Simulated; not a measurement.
Scan of the k-point mesh.
- system: SiO$_{2}$ (I-42d, 6 atoms in the cell)
- method: DFT r2SCAN, scalar-relativistic, plane waves, PAW; cutoff 500 eV, Gaussian smearing of 0.02 eV
ΔE is the free energy less its value at the densest setting, 12×12×12.
Dashed lines or grey bands mark the tolerance: 1 meV/atom.
On logarithmic panels, open markers lie below the reference value and filled ones above.
The atoms sit off their equilibrium sites.
Values: 1×1×1, 2×2×2, 4×4×4, 6×6×6, 8×8×8, 10×10×10 and 12×12×12.

Question: How do the results converge (to 1 meV/atom and 0.1 GPa)?

Answer: The free energy is within 1 meV/atom of the densest setting's value from 4×4×4 on. It is off by 210 meV/atom at 1×1×1 and 2.2 meV/atom at 2×2×2. The pressure is within 0.1 GPa of the densest setting's value from 2×2×2 on. It is −0.68 GPa at 1×1×1 and −1.32 GPa at 12×12×12. The system has a gap, so the error falls steeply with the mesh.

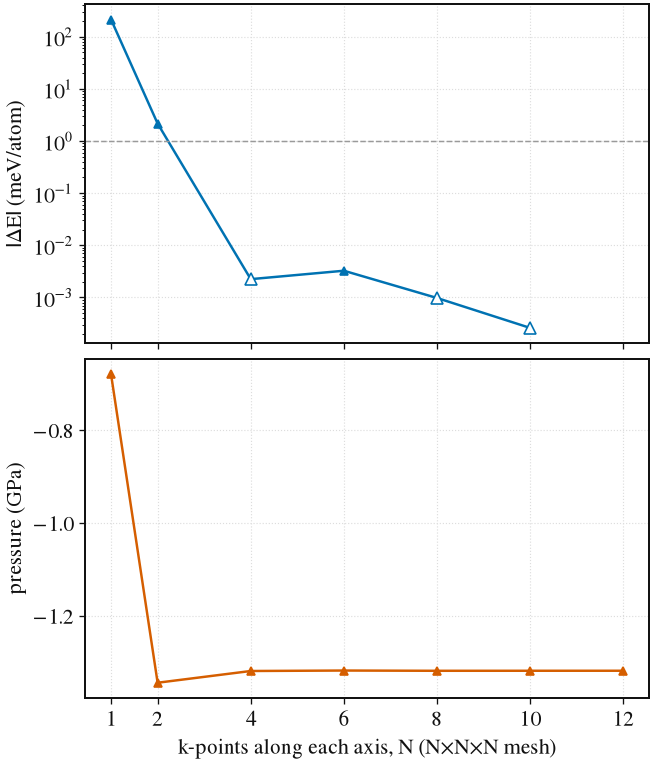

Time and hardware: 7 timed runs behind this (r2SCAN single point; inputs of 6 atoms) took 2.2 to 36 s of wall time each (median 8.2 s), on one thread of Intel Xeon Platinum 8375C (Ice Lake) or Intel Xeon Platinum 8488C (Sapphire Rapids). The hosts were shared, and the program was a development build.
